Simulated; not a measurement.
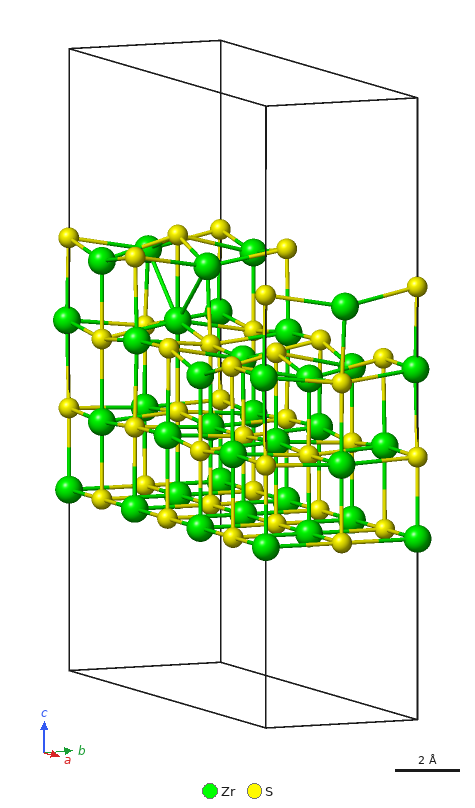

An orthographic ball-and-stick view of the structure, slightly off an axis. Thin lines show the simulation cell, with boundary atoms drawn in all their periodic places. Cell: a = 15.686 Å, b = 5.229 Å, c = 19.843 Å, α = 90.00°, β = 90.00°, γ = 90.00°.

- Formula: ZrS.
- It has 42 atoms to the cell (21 Zr, 21 S).
- Numbers of contacts at bonding distance: Zr 5 to 8 (mean 5.5) and S 4 to 6 (mean 5.3). Some metal-metal contacts may not be counted.
- The contacts within bonding distance build ZrS layers parallel to (001).

Origin of the cell: a structure based on an entry of the Crystallography Open Database, from which, or from its relaxed cell, a slab was cut. The atomic positions were relaxed with DFT PBE, scalar-relativistic, plane waves, PAW, with some atoms or coordinates held.

The PBE relaxation behind this (42 atoms in its input) took 16 min on 4 threads of Intel Xeon 6975P-C (Granite Rapids), with a peak memory of 7.6 GiB. The host was shared with other jobs. The program was a development build.
